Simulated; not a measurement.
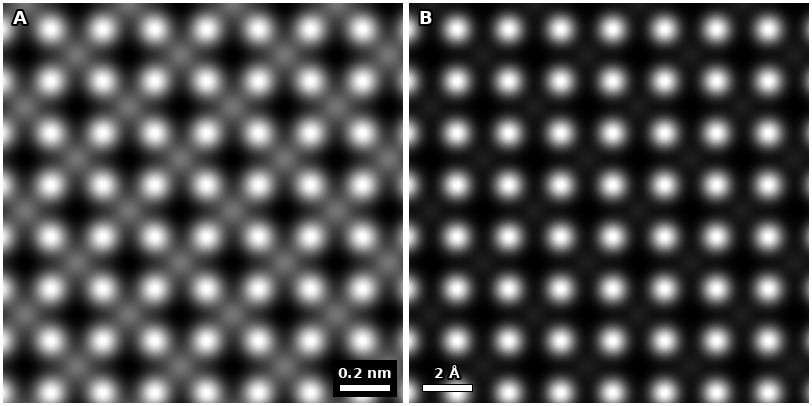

Two simulated images of the same area of Cu2O (Pn-3m, No. 224) along [001], with a probe of 0.95 Å. One is incoherent Z contrast (Z^1.7 per atom), the other the projected potential of neutral atoms blurred by the probe (iDPC-like, thin sample). Brightness is counted from the darkest point of the image. Model: the geometry relaxed with DFT PBE+D3(BJ), scalar-relativistic, plane waves, PAW.

Q: Which panel is which, and how can one tell?

B is the Z-contrast image and A the potential image. The columns of 1 O per repeat reach about 11 % of the brightest peak (1 Cu) in B but about 46 % in A, mainly since the potential grows much more slowly with atomic number.

Time and hardware: the PBE+D3(BJ) cell relaxation behind this (6 atoms in its input) took 34 s of wall time on one thread of Arm Neoverse V1, with a peak memory of 0.4 GiB. The host was shared with other jobs. The program was a development build.
